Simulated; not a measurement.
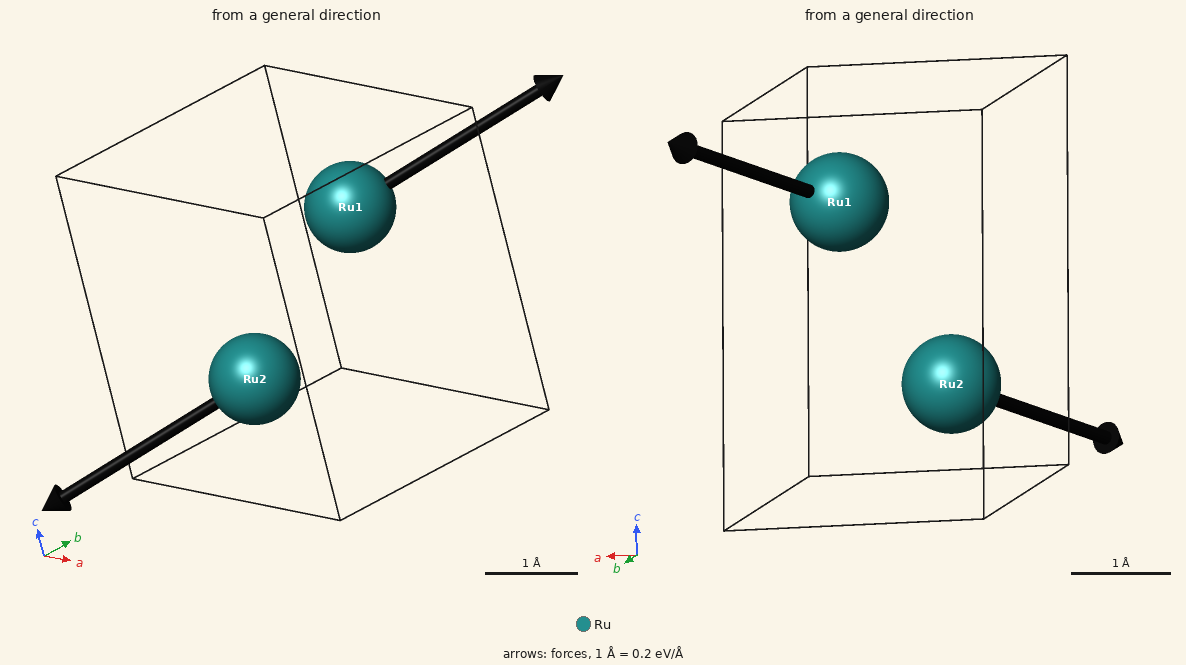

Spheres-only representation of a periodic structure, projected from two general directions. The lines enclose the cell (the run's own, in a reduced setting); boundary atoms appear with their images. The arrows are the computed forces on the atoms.

System: Ru. Method used: unnamed code, DFT PBE, scalar-relativistic, plane waves, PAW. It ran with an energy cutoff of 420 eV, k-points about 0.17 Å⁻¹ apart, Gaussian smearing of 0.1 eV, no spin polarisation.

Is this an equilibrium geometry?

No. The atoms still feel forces of up to about 0.47 eV/Å, far above a usual threshold of 0.01 to 0.03 eV/Å.

Name the atom under the greatest force.

Ru1 and Ru2, about 0.47 eV/Å.

Origin of the cell: a structure as deposited in the Crystallography Open Database. The cell was then strained or its atoms displaced on purpose. It was run through an electronic-structure code as a DFT input.

Cost: the PBE single point behind this (2 atoms in its input) took 26 s of wall time on one thread (processor not recorded). The program was a development build.
